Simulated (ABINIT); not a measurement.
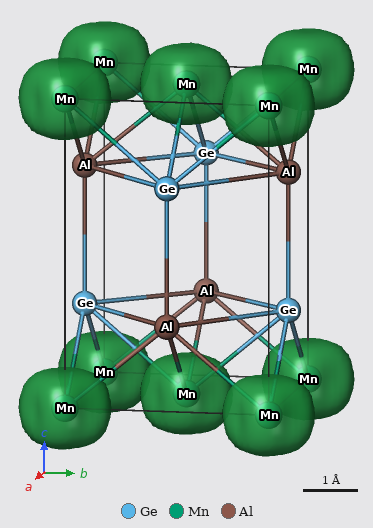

Figure 1: MnAlGe. Isosurfaces of the spin density at +0.2 (green) and −0.2 e/Å³ (red), seen slightly off an axis. Sticks mark near contacts.

Space group P4/nmm; not relaxed (largest force 0.9 eV/Å); spin-polarised.

Computed with ABINIT 10.8.3, Kohn-Sham DFT of a periodic cell, PBE, JTH PAW PBE v2.0.

Core electrons are frozen (PAW), and the valence fields are smoothed inside the atomic spheres.

```xyz
6
Lattice="3.9140 0.0000 0.0000 0.0000 3.9140 0.0000 0.0000 0.0000 5.9330" Properties=species:S:1:pos:R:3 pbc="T T T"
Ge    0.0000    1.9570    4.2718
Ge    1.9570    0.0000    1.6612
Mn    1.9570    1.9570    0.0000
Mn    0.0000    0.0000    0.0000
Al    0.0000    1.9570    1.6197
Al    1.9570    0.0000    4.3133
```

### Describe the spin distribution.

The largest spin moments sit on Mn: +1.8 μB (×2) in one cell of 6 atoms, with smaller moments on other sites: Ge (up to −0.06 μB): parallel moments (a ferromagnetic arrangement) in this solution. The cell of the calculation (6 atoms) carries 3.5 μB of net spin moment. Only one sign reaches the isovalue.

Timing: the PBE single point behind this (6 atoms in its input) took 3 min (wall time) on 4 MPI ranks of Arm Neoverse V2. The command was `mpirun --bind-to none -np 4 abinit run.abi > log 2>&1`. The host was shared with other jobs, which can slow a run.
